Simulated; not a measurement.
# SiNi3 (R-3m): a series of runs

Runs on SiNi3. Level: PBEsol. Tasks: single point.

Program: an electronic-structure code. These are calculated values, not measurements. Logs are shortened: lines on timing, memory, paths and dates and some standing lists are left out, and cuts for length are marked.

**1. The structure**

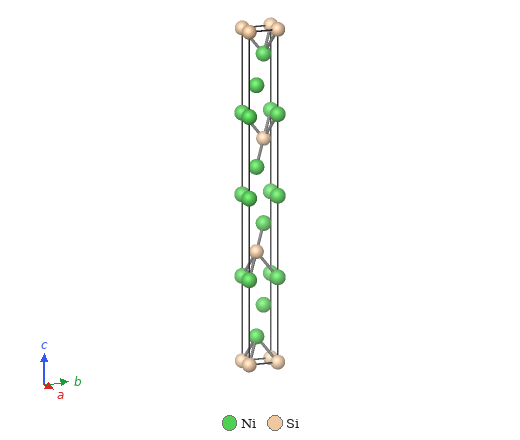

The structure, seen slightly off an axis (nickel green, silicon light orange).

The cell comes from a database or a generator and needn't be the stable form of this composition.

**2. Single point, PBEsol, collinear spin, program default start**

Contents of input.yaml:

```yaml
crystal:
  lattice:
    - [1.2928041287, 0.7464008117, 7.661989331]
    - [-1.2928041287, 0.7464008117, 7.661989331]
    - [0.0, -1.4928016234, 7.661989331]
  atoms:
    - { symbol: Ni, position: [0.254733, 0.254733, 0.254733] }
    - { symbol: Ni, position: [0.5, 0.5, 0.5] }
    - { symbol: Ni, position: [0.745267, 0.745267, 0.745267] }
    - { symbol: Si, position: [0.0, 0.0, 0.0] }
hamiltonian:
  xc: pbesol
  pseudopotentials: { kind: paw }
magnetization:
  spin_polarized: true
  initial_magnetization: 0.0
  spin_locking: { lock_magnetization: hard }
kpoints:
  mp_grid: { grid: [10, 10, 10] }
scf:
  occupations: { method: fermi_dirac, width: 0.05 }
  lower_state_search: "off"
output:
  forces: true
  stress: true
  eigenvalues: true
```

Potentials or basis: built-in PAW.

Run with:

```bash
$ dft run input.yaml --threads 2 --pin off --max-ram 5632MiB --backend cpu --events-out ev --progress --plain --runs-dir out
```

What it wrote:

```text
Warning: output.stress: scf.convergence.dr2_threshold = 1e-7 eV (the SCF's general default) is looser than the 4e-10 eV advised for a printed stress (1e-10 eV for each atom of the cell: 4). What an SCF threshold leaves in a stress goes as its square root, and in the free energy as the threshold itself, and one threshold admits the most on a small cell: of the crystals measured, under no hybrid functional and no lock of the moments, on runs that ended without the residual-converged pass, on stresses that held no estimate of that error, the worst erred by over 100 MPa in a component at 1e-7 eV an atom and by under 5 at 1e-10. Set scf.convergence.dr2_threshold to 4e-10 eV or tighter. The threshold is an SCF's pass mark: one that does not reach it within its budget of iterations ends unconverged, or closes short of it on a stop that the run arms, and scf.convergence.dr2_threshold's page says what that costs each kind of run
Warning: RAYON_NUM_THREADS=2 ignored (pool sized by the plan → 2); use --threads N
basis.fft_grid_basis auto: the FFT boxes are laid along the combinations [[1, 0, -1], [0, 1, -1], [0, 0, 1]] of the cell's own vectors, 2.586, 2.586 and 7.806 Å long. The dense box has 18×18×54 points. Along the cell's own vectors, as sized, it would have 54×54×54, 9.00 times as many. Of the 12 symmetry operations that the crystal satisfies within crystal.symmetry.tolerance (time reversal apart; of a slab, those that keep its plane) the dense box along the cell's own vectors carries 12, and the one as laid loses 8 of those. basis.fft_grid_basis: typed keeps the cell's own vectors: state it where this run's energies or levels are differenced outside the engine with another run's, or held beside a run that keeps those vectors.
Engine: dft, aarch64-unknown-linux-gnu
Pseudopotentials: kind: paw
Pseudopotential: Ni, paw, valence charge 18, recommended cutoff 420 eV (normal), Ni.paw
Pseudopotential: Si, paw, valence charge 4, recommended cutoff 420 eV (normal), Si.paw
Functional definition: PBEsol
  exchange = pbesol_x
  correlation = pbesol_c
Crystal: 4 atoms, lattice volume = 44.361 Å³
Basis set: ecut = 420 eV, 889 PW (Γ), FFT grids on a1−a3, a2−a3, a3, exchange–correlation on 36×36×108 points (8 copies of the dense FFT grid, shifted against one another)
Bands: 35, of which v1, the nominal top of the filled ones, is band 29 counted from 1 (28 counted from 0)
Symmetry: 12 space group operations
Space group: R-3m (ITA 166), of the structure as read, at distance tolerance 3.5e-5 Å
k-points: 116 of 1000
Non-local potential: Ni, projectors of the file, l = 0: 3, l = 1: 2, l = 2: 3, l = 3: 1
Non-local potential: Si, projectors of the file, l = 0: 2, l = 1: 2, l = 2: 2
PAW form: soft (Blöchl's): semilocal exchange-correlation on the pseudo side does not see the compensation charge
PAW frozen core: Ni, regenerated for the run's functional, and the local potential with it (the file was generated under x = pbe(κ = 0.804, μ = 0.2195149727645171), c = pbe(β = 0.06672455060314922))
PAW frozen core: Si, regenerated for the run's functional, and the local potential with it (the file was generated under x = pbe(κ = 0.804, μ = 0.2195149727645171), c = pbe(β = 0.06672455060314922))
PAW one-centre angular grid: Ni, 590 points (default); XC on 64 Gauss nodes
PAW one-centre angular grid: Si, 110 points (default); XC on 64 Gauss nodes
Initial density: superposition of atomic densities (chi_scale 0.1, normalization cell, long waves kept (reshape's long-wave potential 0.01 eV rms))
Initial wavefunctions: pseudopotential atomic-orbital guess
Functional: x = pbesol(κ = 0.804, μ = 0.12345679012345678), c = pbesol(β = 0.046)
SCF iter   1: F=—  HF=-18037.596513 eV  |F-HF|=—  |Δ(HF+E_count)|=         —  Δρ=3.45e-2 (↑3.45e-2 ↓3.45e-2)  dr2=2.56e0  dr2_m=0.00e0  M=0.000 μB ∫|m|=0.000 μB  β_m=0.30  ethr=3.10e-3  ⟨swp⟩=5.1  Hψ=14000  notcnv=0  defer=1
preconditioner: auto → Kerker (q_TF=auto, 2.853 Å⁻¹)  [metal: Δε(μ)=0.004 eV  Ē_g=7.446 eV  σ=0.050 eV  W_gap=0.02  n_scr=12 (ndim 8)  ℏωp=32.5 eV  f_vac=0.000  D(μ)=4.25/eV (n_scr^D=58)]
spin=Collinear: Kerker preconditioning applied to the charge; magnetization (m = ρ↑ − ρ↓) channel mixes plain (no charge-response kernel on spin).
SCF iter   2: F=—  HF=-18037.414877 eV  |F-HF|=—  |Δ(HF+E_count)|=   1.82e-1  Δρ=1.56e-2 (↑1.56e-2 ↓1.56e-2)  dr2=6.15e-1  dr2_m=0.00e0  M=0.000 μB ∫|m|=0.000 μB  β_m=0.38  ethr=3.10e-3  ⟨swp⟩=2.0  Hψ=5528  notcnv=0  defer=73
SCF iter   3: F=—  HF=-18037.316032 eV  |F-HF|=—  |Δ(HF+E_count)|=   9.88e-2  Δρ=1.85e-2 (↑1.85e-2 ↓1.85e-2)  dr2=9.38e-1  dr2_m=0.00e0  M=0.000 μB ∫|m|=0.000 μB  β_m=0.39  ethr=1.06e-3  ⟨swp⟩=2.5  Hψ=5610  notcnv=0  defer=73
SCF iter   4: F=—  HF=-18037.310923 eV  |F-HF|=—  |Δ(HF+E_count)|=   5.11e-3  Δρ=3.67e-2 (↑3.67e-2 ↓3.67e-2)  dr2=2.33e0  dr2_m=0.00e0  M=0.000 μB ∫|m|=0.000 μB  β_m=0.19  ethr=1.06e-3  ⟨swp⟩=2.2  Hψ=5290  notcnv=0  defer=73  recentre
SCF iter   5: F=—  HF=-18037.230858 eV  |F-HF|=—  |Δ(HF+E_count)|=   8.01e-2  Δρ=4.86e-3 (↑4.86e-3 ↓4.86e-3)  dr2=7.78e-2  dr2_m=0.00e0  M=0.000 μB ∫|m|=0.000 μB  β_m=0.47  ethr=1.06e-3  ⟨swp⟩=2.1  Hψ=5298  notcnv=0  defer=63
SCF iter   6: F=—  HF=-18037.210901 eV  |F-HF|=—  |Δ(HF+E_count)|=   2.00e-2  Δρ=1.98e-3 (↑1.98e-3 ↓1.98e-3)  dr2=3.17e-3  dr2_m=0.00e0  M=0.000 μB ∫|m|=0.000 μB  β_m=0.70  ethr=1.34e-4  ⟨swp⟩=2.0  Hψ=6836  notcnv=0  defer=63
SCF iter   7: F=—  HF=-18037.209794 eV  |F-HF|=—  |Δ(HF+E_count)|=   1.11e-3  Δρ=9.10e-4 (↑9.10e-4 ↓9.10e-4)  dr2=9.27e-4  dr2_m=0.00e0  M=0.000 μB ∫|m|=0.000 μB  β_m=0.71  ethr=5.46e-6  ⟨swp⟩=2.0  Hψ=4419  notcnv=0  defer=63
SCF iter   8: F=—  HF=-18037.209615 eV  |F-HF|=—  |Δ(HF+E_count)|=   1.79e-4  Δρ=2.73e-4 (↑2.73e-4 ↓2.73e-4)  dr2=6.62e-5  dr2_m=0.00e0  M=0.000 μB ∫|m|=0.000 μB  β_m=0.74  ethr=1.60e-6  ⟨swp⟩=2.0  Hψ=5555  notcnv=0  defer=63
SCF iter   9: F=—  HF=-18037.209643 eV  |F-HF|=—  |Δ(HF+E_count)|=   2.81e-5  Δρ=1.87e-4 (↑1.87e-4 ↓1.87e-4)  dr2=4.13e-5  dr2_m=0.00e0  M=0.000 μB ∫|m|=0.000 μB  β_m=0.83  ethr=1.14e-7  ⟨swp⟩=2.1  Hψ=7219  notcnv=0  defer=63
SCF iter  10: F=—  HF=-18037.209643 eV  |F-HF|=—  |Δ(HF+E_count)|=   4.29e-7  Δρ=1.47e-5 (↑1.47e-5 ↓1.47e-5)  dr2=1.40e-7  dr2_m=0.00e0  M=0.000 μB ∫|m|=0.000 μB  β_m=0.84  ethr=7.11e-8  ⟨swp⟩=1.2  Hψ=4315  notcnv=0  defer=63
SCF iter  11: F=—  HF=-18037.209643 eV  |F-HF|=—  |Δ(HF+E_count)|=   3.86e-8  Δρ=2.02e-5 (↑2.02e-5 ↓2.02e-5)  dr2=5.24e-7  dr2_m=0.00e0  M=0.000 μB ∫|m|=0.000 μB  β_m=0.84  ethr=1.72e-10  ⟨swp⟩=7.9  Hψ=18451  notcnv=0
SCF iter  12: F=—  HF=-18037.209643 eV  |F-HF|=—  |Δ(HF+E_count)|=   5.24e-8  Δρ=8.64e-6 (↑8.64e-6 ↓8.64e-6)  dr2=1.56e-7  dr2_m=0.00e0  M=0.000 μB ∫|m|=0.000 μB  β_m=0.75  ethr=2.42e-10  ⟨swp⟩=2.0  Hψ=5727  notcnv=0
SCF iter  13: F=-18037.209643 eV  HF=-18037.209643 eV  |F-HF|=8.85e-9  |Δ(HF+E_count)|=   2.29e-9  Δρ=2.71e-6 (↑2.71e-6 ↓2.71e-6)  dr2=6.63e-9  dr2_m=0.00e0  M=0.000 μB ∫|m|=0.000 μB  ethr=1.72e-10  ⟨swp⟩=3.3  Hψ=11659  notcnv=0
SCF 1 converged in 13 iterations: F = -18037.209643 eV  dr2 = 6.63e-9
SCF converged after 13 iterations
Stability checked in part: among states of this total moment the steps that led to this state did not find it unstable. No probe was made; neither looks for a lower state of another moment (fixed_total_moment; see scf.lower_state_search)
Magnetization: 0.0000 μB (29.0000 up, 29.0000 down)
Absolute magnetization: 0.0000 μB (∫|ρ↑−ρ↓|)
Spin contamination: 0.0000 ħ² per cell (⟨S²⟩ above its minimum at these occupations)
Per-site moments (μB) at R_I (Å): [(0.0, 0.966750644366412), (0.0, 1.0375179765380758), (0.0, 0.9667506443664124), (0.0, 0.966750644366412)]
Free energy (F): -18037.209643 eV
Harris-Foulkes:  -18037.209643 eV  (|F-HF|=8.85e-9)
Internal energy: -18037.166452 eV  (E = F + TS)
E sigma→0 (E₀):  -18037.188048 eV
Entropy (-TS):   -0.043191 eV (-10.798 meV/atom)
Fermi energy:    16.715945 (↑ 16.715945, ↓ 16.715945) eV
--- Per-component energies (eV) ---
  E_band       = -880.964766
  E_kinetic    = 896.071357
  E_local      = -12609.568418  (includes V_loc(G=0)·N_el)
  E_nonlocal   = 1936.793327
  E_hartree    = 5426.121450
  E_xc         = -310.837441
  E_vxc        = -378.399597  (∫ρ·V_xc dr)
  E_paw        = -5286.390148  (= ΣΔE_a)
  E_vpaw       = -1578.094936  (= ΣTr[D̂ρ^β])
  E_aug_tail   = 0.001435  (compensation charges beyond the density's cutoff)
  E_ewald      = -8089.981441
  E_core_change = 0.623427  (= ΣΔE_core)
  E_smearing   = -0.043191  (= −TS)
  E_closure    = 0.000000  (closes the sum)
  Σ components = -18037.209643   (vs F -18037.209643, Δ=0.00e0)
--- Forces (eV/Å), atoms counted from 1 ---
  atom   1  Ni     0.00000000    -0.00000000     0.06608691
  atom   2  Ni    -0.00000000    -0.00000000    -0.00000000
  atom   3  Ni     0.00000000     0.00000000    -0.06608691
  atom   4  Si    -0.00000000     0.00000000     0.00000000
  max |Σ_I F_I| component: 2.78e-17 eV/Å
--- Stress (GPa, compression-positive) ---
       -5.902074       0.000000       0.000000
        0.000000      -5.902074       0.000000
       -0.000000       0.000000      -7.358655
  P = ⅓ Tr σ = -6.3876 GPa (-63.876 kbar)
--- Band table (eV; the first three rows and the last of 232) ---
  k-point 0 ↑: bands = ["-86.1937", "-86.1934", "-85.8126", "-46.9629", "-46.9567", "-46.5749", "-46.5749", "-46.5745", "-46.5745", "-46.3209", "-46.3031", "-46.3031", "2.9353", "8.5909", "9.3262", "12.3937", "13.9025", "14.7509", "14.7509", "14.8554", "14.8554", "14.8859", "14.9354", "14.9354", "15.4866", "15.5028", "15.5028", "15.6883", "15.6883", "16.3472", "16.3472", "20.7562", "28.7318", "28.7318", "28.8209"]
  k-point 1 ↑: bands = ["-86.1924", "-86.1921", "-85.8113", "-46.9610", "-46.9555", "-46.5860", "-46.5857", "-46.5777", "-46.5772", "-46.3197", "-46.3136", "-46.3057", "3.2175", "8.8651", "9.6410", "12.5858", "13.9056", "14.5711", "14.6213", "14.6639", "14.8496", "14.9612", "14.9657", "15.0222", "15.1016", "15.4256", "15.4876", "15.7417", "15.8166", "16.3525", "17.1432", "20.8928", "25.7059", "27.0635", "28.6548"]
  k-point 2 ↑: bands = ["-86.1889", "-86.1887", "-85.8080", "-46.9559", "-46.9523", "-46.6157", "-46.6141", "-46.5850", "-46.5843", "-46.3407", "-46.3166", "-46.3125", "4.0549", "9.6638", "10.5073", "13.0538", "13.7629", "14.0400", "14.1976", "14.4424", "14.8016", "14.9272", "15.1550", "15.2341", "15.2778", "15.3265", "15.4032", "15.9089", "16.0486", "16.3584", "18.3663", "21.2843", "22.1874", "25.4615", "27.7124"]
  k-point 115 ↓: bands = ["-86.1937", "-86.1934", "-85.8126", "-46.9637", "-46.9560", "-46.5750", "-46.5750", "-46.5745", "-46.5745", "-46.3209", "-46.3031", "-46.3031", "2.9536", "7.8918", "11.0529", "11.5349", "13.7832", "14.7329", "14.7329", "14.8302", "14.8712", "14.8712", "14.8867", "14.9565", "14.9565", "15.4481", "15.4481", "15.7235", "15.7235", "16.3479", "16.3479", "23.0349", "25.2209", "28.7380", "28.7380"]
```

Run time: 6.6 s. Hardware: 2 threads of Arm Neoverse V2, shared host; peak memory 0.48 GiB.

What came out:

* Free energy: -18037.2096 eV
* Pressure: -6.4 GPa
* Largest force: 0.066 eV/Å
* Net moment: 0.00 μB per cell
* Absolute moment: 0.00 μB per cell

Forces in eV/Å, atoms in the order of the input:
```
Ni   0.000  0.000  0.066
Ni   0.000  0.000  0.000
Ni   0.000  0.000 -0.066
Si   0.000  0.000  0.000
```

Stress tensor (GPa, compression positive):
```
-5.90  0.00  0.00
 0.00 -5.90  0.00
 0.00  0.00 -7.36
```

Caveat: the total moment is fixed, so each spin has its own Fermi level; the PAW data sets come from PBE, with cores solved anew for the run's functional, which leaves a small shift of forces and pressure; the thresholds are loose for stress.

**3. Single point, PBEsol, collinear spin, ferromagnetic start**

Changes to input.yaml since step 2:

```diff
@@ -6,5 +6,5 @@
   atoms:
-    - { symbol: Ni, position: [0.254733, 0.254733, 0.254733] }
-    - { symbol: Ni, position: [0.5, 0.5, 0.5] }
-    - { symbol: Ni, position: [0.745267, 0.745267, 0.745267] }
+    - { symbol: Ni, position: [0.254733, 0.254733, 0.254733], spin: 0.2666666667 }
+    - { symbol: Ni, position: [0.5, 0.5, 0.5], spin: 0.2666666667 }
+    - { symbol: Ni, position: [0.745267, 0.745267, 0.745267], spin: 0.2666666667 }
     - { symbol: Si, position: [0.0, 0.0, 0.0] }
@@ -15,3 +15,3 @@
   spin_polarized: true
-  initial_magnetization: 0.0
+  initial_magnetization: 0.8
   spin_locking: { lock_magnetization: hard }
```

Potentials or basis: built-in PAW.

Run with:

```bash
$ dft run input.yaml --threads 2 --pin off --max-ram 5632MiB --backend cpu --events-out ev --progress --plain --runs-dir out
```

What it wrote:

```text
Warning: output.stress: scf.convergence.dr2_threshold = 1e-7 eV (the SCF's general default) is looser than the 4e-10 eV advised for a printed stress (1e-10 eV for each atom of the cell: 4). What an SCF threshold leaves in a stress goes as its square root, and in the free energy as the threshold itself, and one threshold admits the most on a small cell: of the crystals measured, under no hybrid functional and no lock of the moments, on runs that ended without the residual-converged pass, on stresses that held no estimate of that error, the worst erred by over 100 MPa in a component at 1e-7 eV an atom and by under 5 at 1e-10. Set scf.convergence.dr2_threshold to 4e-10 eV or tighter. The threshold is an SCF's pass mark: one that does not reach it within its budget of iterations ends unconverged, or closes short of it on a stop that the run arms, and scf.convergence.dr2_threshold's page says what that costs each kind of run
Warning: RAYON_NUM_THREADS=2 ignored (pool sized by the plan → 2); use --threads N
basis.fft_grid_basis auto: the FFT boxes are laid along the combinations [[1, 0, -1], [0, 1, -1], [0, 0, 1]] of the cell's own vectors, 2.586, 2.586 and 7.806 Å long. The dense box has 18×18×54 points. Along the cell's own vectors, as sized, it would have 54×54×54, 9.00 times as many. Of the 12 symmetry operations that the crystal satisfies within crystal.symmetry.tolerance (time reversal apart; of a slab, those that keep its plane) the dense box along the cell's own vectors carries 12, and the one as laid loses 8 of those. basis.fft_grid_basis: typed keeps the cell's own vectors: state it where this run's energies or levels are differenced outside the engine with another run's, or held beside a run that keeps those vectors.
[... 3 set-up lines as earlier in the session ...]
[... 81 lines left out ...]
  P = ⅓ Tr σ = -5.9854 GPa (-59.854 kbar)
--- Band table (eV; the first three rows and the last of 232) ---
  k-point 0 ↑: bands = ["-86.2814", "-86.2796", "-86.2183", "-47.0612", "-47.0513", "-46.7425", "-46.7425", "-46.6527", "-46.6527", "-46.6513", "-46.6513", "-46.6368", "2.9668", "8.6080", "9.2947", "12.2907", "13.8307", "14.6262", "14.6445", "14.6445", "14.6671", "14.6671", "14.7902", "14.7902", "15.4460", "15.4460", "15.4784", "15.4978", "15.4978", "16.0909", "16.0909", "20.6856", "28.7629", "28.7629", "28.7840", "29.7040"]
  k-point 1 ↑: bands = ["-86.2800", "-86.2783", "-86.2172", "-47.0589", "-47.0503", "-46.7525", "-46.7453", "-46.6679", "-46.6623", "-46.6554", "-46.6538", "-46.6319", "3.2490", "8.8807", "9.6108", "12.4812", "13.8247", "14.4298", "14.4961", "14.5905", "14.7092", "14.7775", "14.7907", "14.8601", "14.9124", "15.3419", "15.3526", "15.5512", "15.6581", "16.1015", "17.0125", "20.8234", "25.7289", "27.0916", "28.6470", "30.3664"]
  k-point 2 ↑: bands = ["-86.2762", "-86.2750", "-86.2142", "-47.0531", "-47.0479", "-46.7784", "-46.7526", "-46.6993", "-46.6910", "-46.6625", "-46.6604", "-46.6275", "4.0862", "9.6763", "10.4775", "12.9436", "13.6948", "13.9186", "14.0844", "14.3459", "14.6201", "14.7877", "14.9317", "15.1077", "15.1345", "15.1692", "15.3359", "15.6343", "15.8889", "16.1217", "18.2787", "21.2282", "22.1911", "25.4873", "27.7251", "28.7391"]
  k-point 115 ↓: bands = ["-86.0874", "-86.0872", "-85.5738", "-46.8307", "-46.8237", "-46.4857", "-46.4857", "-46.4854", "-46.4854", "-46.0992", "-46.0661", "-46.0661", "2.9942", "7.8882", "11.0571", "11.5645", "13.8838", "14.8146", "14.8146", "14.8965", "14.9459", "14.9459", "15.0801", "15.1054", "15.1054", "15.5308", "15.5308", "15.8622", "15.8622", "16.5063", "16.5063", "23.0718", "25.2827", "28.7859", "28.7859", "29.7200"]
```

Run time: 17 s. Hardware: 2 threads of Arm Neoverse V2, shared host; peak memory 0.51 GiB.

What came out:

- Free energy: -18037.2184 eV
- Pressure: -6.0 GPa
- Largest force: 0.034 eV/Å
- Net moment: 0.80 μB per cell
- Absolute moment: 0.91 μB per cell
- Site moments: Ni +0.15, +0.53; Si +0.00 μB

Forces on the atoms (eV/Å):
```
Ni   0.000  0.000  0.034
Ni   0.000  0.000  0.000
Ni   0.000  0.000 -0.034
Si   0.000  0.000  0.000
```

Stress tensor (GPa, compression positive):
```
-5.78  0.00  0.00
 0.00 -5.78  0.00
 0.00  0.00 -6.40
```

Caveat: the total moment is fixed, so each spin has its own Fermi level; the PAW data sets come from PBE, with cores solved anew for the run's functional, which leaves a small shift of forces and pressure; the thresholds are loose for stress.
